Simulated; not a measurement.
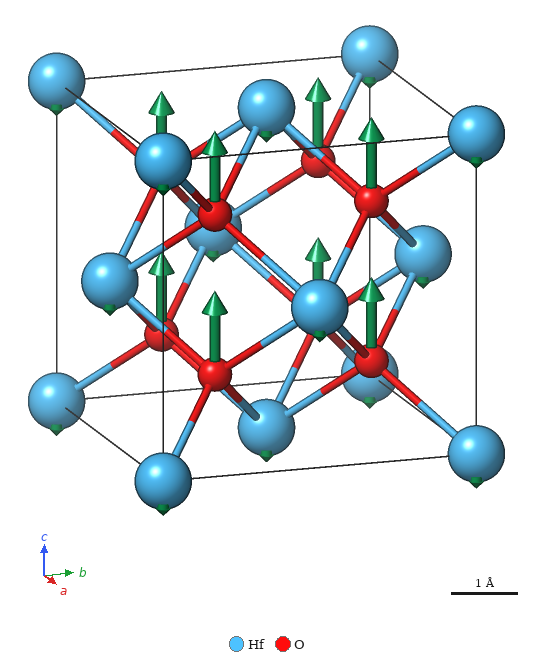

The lowest optical mode of crystalline HfO$_{2}$ relaxed at −1 GPa, space group Fm-3m (No. 225), at the zone centre. The green arrows give the relative displacements of the atoms. A ball-and-stick model of the conventional cell (4 times the calculation's cell), seen slightly off an axis. Lengths and directions refer to the drawn axes.

All numbers below come from an electronic-structure code, DFT PBEsol, scalar-relativistic, plane waves, PAW. Settings: plane-wave cutoff 420 eV; k-point mesh 8 × 8 × 8; occupations fixed; target pressure -1 GPa; no spin polarisation.

Frequencies are those without the non-analytic (LO–TO) term.

Is this crystal at a minimum with respect to the drawn distortion?

Answer. Yes: this softest mode has a real frequency, and so have all others here. That speaks for this wave vector alone: the rest of the zone isn't judged here. This is the T₁u mode (triply degenerate; one member of the set is drawn) at 6.96 THz, the lowest optical level, infrared-active by symmetry. The O sublattice moves against the Hf sublattice, along c; the kinetic energy is shared as O 85 %, Hf 15 %. Its infrared intensity is 79 (D/Å)²/amu for the set. The value is the transverse one; the longitudinal partner lies at 614 cm⁻¹.

Time and hardware: the PBEsol phonon run behind this needed 35 s on one thread of Intel Xeon Platinum 8488C (Sapphire Rapids), with a peak memory of 0.65 GiB. Command: `dft run input.yaml --threads 1 --pin off --max-ram 3072MiB --backend cpu --events-out ev --progress --plain --runs-dir out`. The host was shared, so the time is rough. The program was a development build.
